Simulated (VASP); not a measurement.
The compound is MgTe (space group P6_3/mmc, No. 194), taken as a cell listed in the Materials Project, as set up for an electronic-structure calculation.

```cif
data_structure
_symmetry_space_group_name_H-M 'P6_3/mmc'
_symmetry_Int_Tables_number 194
_cell_length_a 4.2143
_cell_length_b 4.2143
_cell_length_c 6.8621
_cell_angle_alpha 90.000
_cell_angle_beta 90.000
_cell_angle_gamma 120.000
_cell_volume 105.55
loop_
_atom_site_label
_atom_site_type_symbol
_atom_site_symmetry_multiplicity
_atom_site_Wyckoff_symbol
_atom_site_fract_x
_atom_site_fract_y
_atom_site_fract_z
_atom_site_occupancy
Te1 Te 2 c 0.66667 0.33333 0.75000 1
Mg1 Mg 2 a 0.00000 0.00000 0.00000 1
```

Describe the stacking along c, with columns A (0, 0), B (1/3, 2/3), C (2/3, 1/3) of the hexagonal mesh.

Mg(A) – Te(B) – Mg(A) – Te(C) (four layers in 6.86 Å).

Te layers alone: BC, the hexagonal close-packed type.

Mg: two octahedral sites, counted in one hexagonal cell.

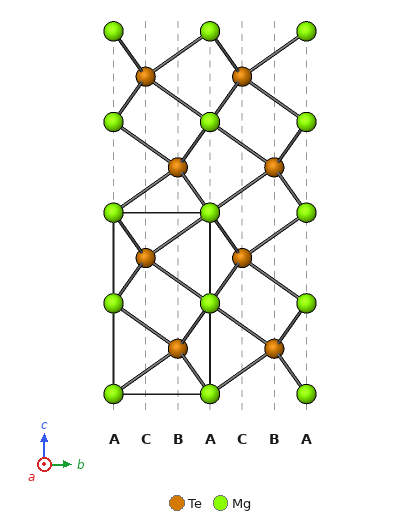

The picture looks along a close-packed row of the hexagonal mesh; c points upwards. The dashed lines mark the three columns A (0, 0), B (1/3, 2/3) and C (2/3, 1/3). The sequence starts with the first layer at or above the cell's origin.

The PBE single point behind this (4 atoms in its input) took 35 s on one MPI rank of Intel Xeon Platinum 8488C (Sapphire Rapids). The command was `mpirun -np 1 vasp_std > vasp.out`. The host was shared, so the time is rough.
